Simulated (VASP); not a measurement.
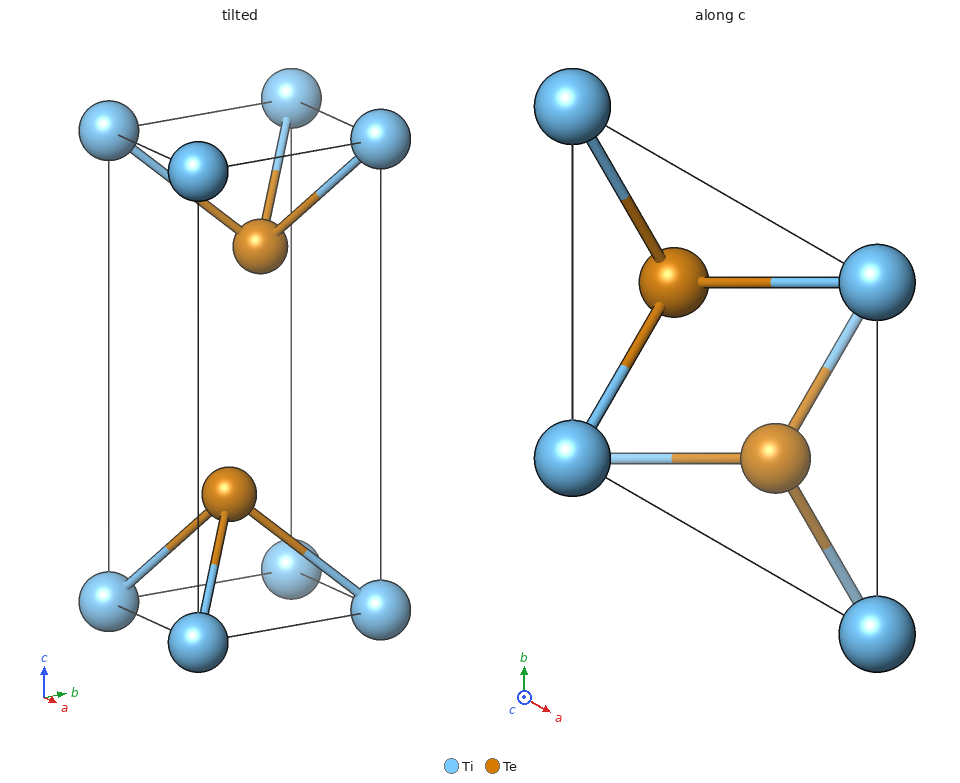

TiTe2, cadmium iodide (CdI₂, 1T) type, space group P-3m1 (No. 164), a = 3.777 Å, b = 3.777 Å, c = 6.498 Å, α = 90.00°, β = 90.00°, γ = 120.00°. Figure: ball-and-stick view slightly off an axis and along the c axis. The frame is the conventional unit cell; atoms at its boundary are shown with their periodic copies. This one geometry was run with four functionals. The cell is a structure as deposited in the Crystallography Open Database.

Alike in all runs: VASP 6.6.1; cutoff 520 eV; k mesh 9 × 9 × 5 on the run's cell of 3 atoms; occupations fermi-dirac, width 0.05 eV; no spin polarisation; no spin-orbit coupling. LDA runs use LDA potentials, the others PBE ones. All runs are metallic.

| level | pressure (GPa) |
| --- | --- |
| PBE | 0.9 |
| LDA | -4.0 |
| r2SCAN | ? |
| PBEsol | -2.2 |

> What does r2SCAN give?

Pressure 1.1 GPa. That is the highest pressure of all.

Caveat: rows whose functional differs from that of their potentials carry a shift in pressure and volume, which can reorder them; GGAs such as PBE, without a dispersion term, bind van der Waals layers too weakly, while LDA tends to overbind them.

Wall-clock times with 3 atoms in the input: PBEsol single point, 20 s; PBE single point, 21 s; LDA single point, 21 s; r2SCAN single point, 60 s. They ran on 4 MPI ranks of Intel Xeon Platinum 8488C (Sapphire Rapids). Launch command: `mpirun -np 4 vasp_std > vasp.out`. This isn't a like-for-like benchmark. The hosts were shared with other jobs.
